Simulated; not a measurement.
Consider Ta.

Input file:

```
crystal:
  lattice:
    - [-2.1039285557, -2.1039285557, 0.0]
    - [2.1039285557, -2.1039285557, 0.0]
    - [0.0, 0.0, 9.9157142226]
  atoms:
    - { symbol: Ta, position: [0.0, 0.0, 0.7426343458] }
    - { symbol: Ta, position: [0.5, 0.5, 0.1060906208] }
    - { symbol: Ta, position: [0.0, 0.0, 0.3182718625] }
    - { symbol: Ta, position: [0.5, 0.5, 0.5304531041] }
basis:
  ecutwfc: 500
kpoints:
  mp_grid: { grid: [20, 20, 7] }
hamiltonian:
  xc: r2scan
scf:
  occupations: { method: gaussian, width: 0.15 }
output:
  forces: true
  stress: true
  eigenvalues: true
  write_density: true
  write_potential: true
  elf: true
  volumetric_format: npy
```

Command:

```sh
dft run input.yaml --threads 2 --pin off --max-ram 5120MiB --backend cpu --events-out ev --progress --plain --runs-dir out
```

Below, planes, directions and counts refer to the conventional cell (a = 2.98 Å, b = 2.98 Å, c = 9.92 Å, α = 90.00°, β = 90.00°, γ = 90.00°).

Space group P4/nmm; not relaxed (largest force 0.9 eV/Å); computed pressure about −10 GPa in this cell.

Method: DFT r2SCAN, scalar-relativistic, plane waves, PAW.

What will maps of the valence pseudo-density and electron localisation function show?

Ta–Ta (2.98 Å): ρ is about 0.28 e/Å³ halfway; the ELF is about 0.40 at the midpoint.

Does the calculation give a band gap?

It has no gap at the Fermi level at this level of theory.

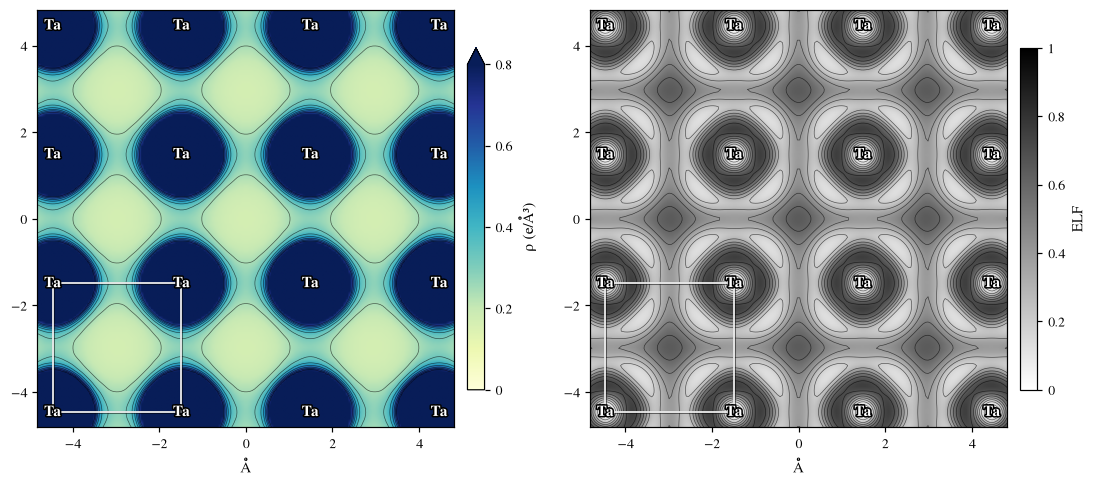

Computed valence pseudo-density and electron localisation function on the (001) plane of the conventional cell, in this order. 

Core electrons are frozen (PAW), and the valence fields are smoothed inside the atomic spheres.

Run time: the r2SCAN single point behind this (4 atoms in its input) took 1.7 min (wall time) on 2 threads of Intel Xeon at 2.5 GHz (Skylake/Cascade Lake), with a peak memory of 1 GiB. The host was shared with other jobs. The program was a development build.
